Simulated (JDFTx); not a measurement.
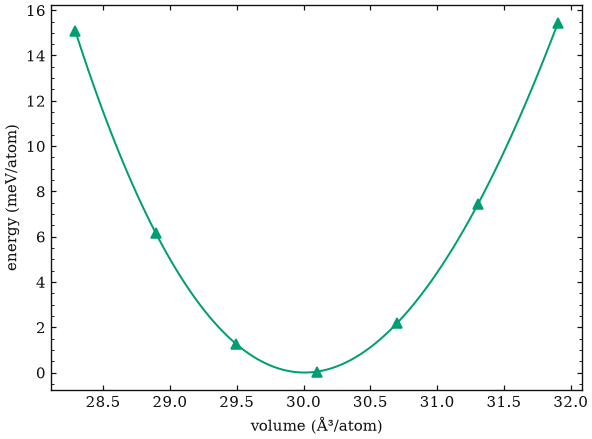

The plot gives the computed energy against volume.

Method: plane-wave DFT, no spin polarisation; energies at scaled volumes of the given cell, shape and fractions fixed, counted from the fit's minimum, third-order Birch-Murnaghan fit (JDFTx 1.7.0 (patched build)). Level: PBE.

Q: For which of these solids was it computed?
A. Pt, Fm-3m (No. 225)
B. Tm, P6_3/mmc (No. 194)
C. AgBr, Fm-3m (No. 225)

A: B, Tm: energy from 0.04 meV/atom to 15.44 meV/atom, V0 30.01 Å³/atom, B0 45.2 GPa. The others give: Pt, energy from 0 meV/atom to 128 meV/atom, V0 15.62 Å³/atom, B0 249 GPa; AgBr, energy from 0.14 meV/atom to 44.04 meV/atom, V0 24.89 Å³/atom, B0 38.8 GPa.

For AgBr, limits of the calculation: empty levels loose; forces may be off by hundredths of eV/Å.

For Pt, limits of the calculation: spin-orbit coupling left out, heavy elements.

For Tm, limits of the calculation: f electrons in core; spin polarisation left out, magnetic elements; shape and atomic fractions are frozen while scaling, which makes layered, chain and framework solids too stiff.
